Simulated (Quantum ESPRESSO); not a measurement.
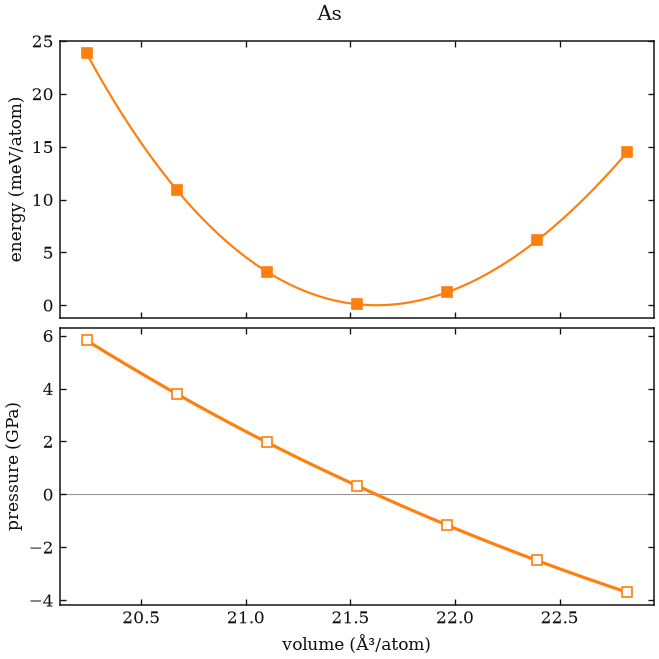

The picture above shows the energy and pressure against volume for As, space group R-3m (No. 166).

The given structure:
```cif
data_structure
_symmetry_space_group_name_H-M 'P 1'
_symmetry_Int_Tables_number 1
_cell_length_a 4.1310
_cell_length_b 4.1310
_cell_length_c 4.1310
_cell_angle_alpha 54.167
_cell_angle_beta 54.167
_cell_angle_gamma 54.167
_cell_volume 43.06
loop_
_atom_site_label
_atom_site_type_symbol
_atom_site_fract_x
_atom_site_fract_y
_atom_site_fract_z
_atom_site_occupancy
As1 As 0.22600 0.22600 0.22600 1
As2 As 0.77400 0.77400 0.77400 1
```

How it was computed, with Quantum ESPRESSO 7.5: plane-wave DFT, no spin polarisation; energies at scaled volumes of the given cell, shape and fractions fixed, counted from the fit's minimum, third-order Birch-Murnaghan fit. Level: PBEsol.

```tsv
setting	value
k mesh	9×9×9
occupations	Fermi–Dirac
smearing width	0.05 eV
potentials	PseudoDojo 0.4.1 SR PBEsol standard
wave cutoff	1143 eV
density cutoff	4572 eV
```

Q: Give the fitted equation-of-state parameters.

A: A third-order Birch–Murnaghan fit gives V0 = 21.62 Å³/atom, B0 = 76.7 GPa and B′ = 4.2.

Q: What does the pressure do across the range?

A: It falls from 5.82 GPa at volume 20.24 Å³/atom to −3.70 GPa at 22.82 Å³/atom, and changes sign near 21.63 Å³/atom.

Note: the atomic fractions, and in a volume scan the shape, are frozen while scaling, which makes layered, chain and framework solids too stiff.

Timing: the PBEsol equation of state behind this (2 atoms in its input) needed 14 min of wall time on one thread of Arm Neoverse V1. Launch command: `OMP_NUM_THREADS=1 pw.x -in pw.in > pw.out`. The host was shared with other jobs.
